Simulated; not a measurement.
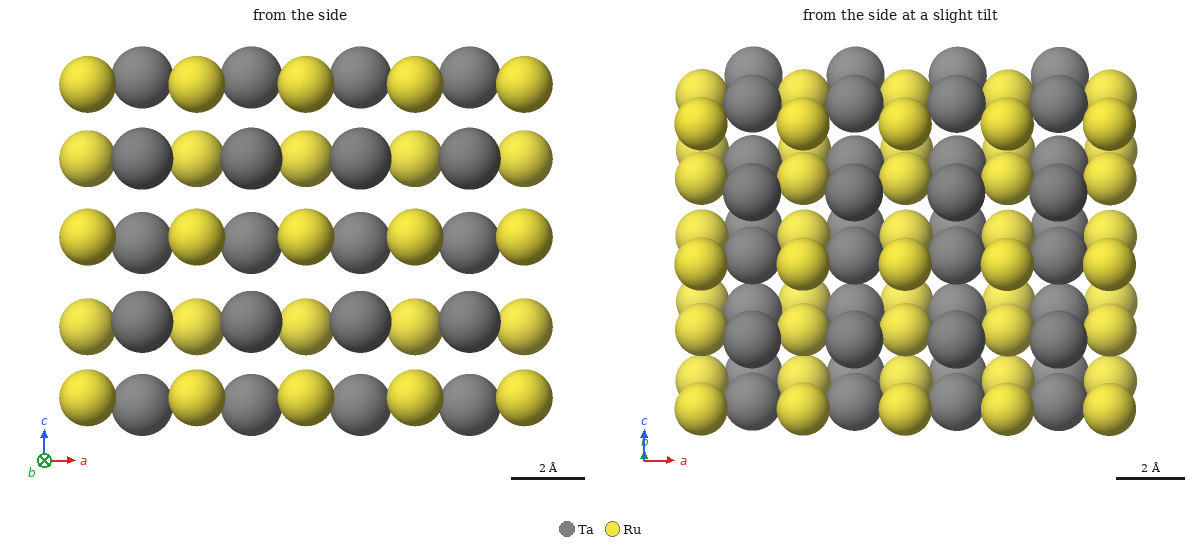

A spheres-only picture of a periodic slab, seen from the side and from the side at a slight tilt. The surface normal points up in side views; the vacuum is left out. 4×2 cells are drawn in the plane, with atoms at the edges repeated.

The cell holds 5 Ta, 5 Ru. The slab was cut from bulk TaRu (P4/mmm).

**Which atoms form the outer planes?**

The top face ends in Ru and Ta, the bottom face in Ru and Ta. The two faces are alike.

**Give the thickness from the bottom atom to the top atom.**

About 9 Å from the lowest to the highest atom.

**What layers make up the slab, from top to bottom?**

Five planes: TaRu / TaRu / TaRu / TaRu / TaRu.

**Give the Miller indices of the face.**

(1 0 1).

Setup: unnamed code, DFT PBEsol, scalar-relativistic, plane waves, PAW; a plane-wave cutoff of 420 eV, k-mesh 11×8×1, Gaussian smearing of 0.1 eV, no spin polarisation.

**Give the work function of each face.**

4.63 eV on both faces.

The structure was taken from a structure based on an entry of the Crystallography Open Database, from which, or from its relaxed cell, a slab was cut. The atoms were relaxed in a fixed cell with the program, DFT PBEsol, scalar-relativistic, plane waves, PAW.

Run time: the PBEsol relaxation behind this (10 atoms in its input) took 57 min of wall time on one thread of Intel Xeon at 2.5 GHz (Skylake/Cascade Lake), with a peak memory of 0.94 GiB. Launch command: `dft run input.yaml --threads 1 --pin off --max-ram 2560MiB --backend cpu --events-out ev --progress --plain --runs-dir out`. The host was shared, so the time is rough. The program was a development build.
